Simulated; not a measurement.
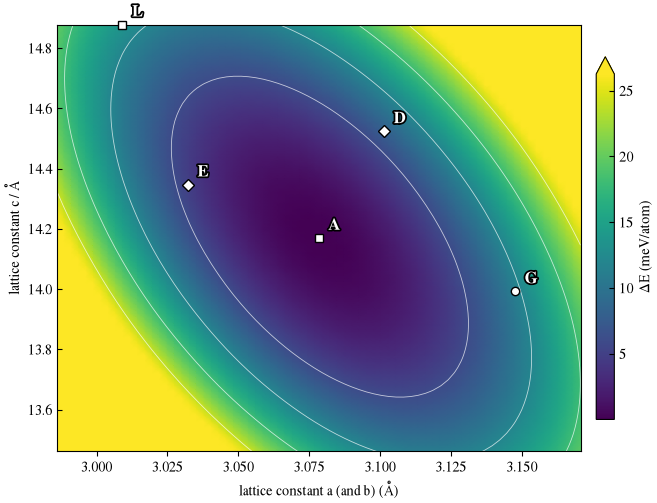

LiRhO2 (R-3m, No. 166; 4 atoms in the cell). The energy is mapped over the lattice constants a and c of the conventional cell. Coordinates scanned: (1) lattice constant a (and b); (2) lattice constant c. Nothing is relaxed (fractional coordinates fixed). Grid: 9 × 9 points. Energies are in meV/atom, from the lowest grid point. Computed with an electronic-structure code, DFT PBE, scalar-relativistic, plane waves, PAW. Settings: cutoff 520 eV, k-mesh 12×12×12, gaussian smearing 0.05 eV, no spin polarisation.

The picture shows a smooth colour map with a few white contour lines, one colour for all values above the top of the scale, lettered points. Between grid points the surface is interpolated.

Q: Rank the lettered points by energy, lowest first.

A: A (0.0 meV/atom), E (5.0 meV/atom), D (7.9 meV/atom), G (11.3 meV/atom), L (13.5 meV/atom).

Q: What kind of point is each of A, D, E, G: minimum, saddle, maximum or slope?

A: A: minimum; D: on a slope; E: on a slope; G: on a slope. (In these two coordinates alone; a stationary point may lie a little off the grid point.)

The run behind this (4 atoms in its input) needed 6.4 min on one thread of Intel Xeon 6975P-C (Granite Rapids). Command: `dft run input.yaml --threads 1 --pin off --max-ram 2048MiB --backend cpu --events-out ev --progress --plain --runs-dir out`. The host was shared, and the program was a development build.
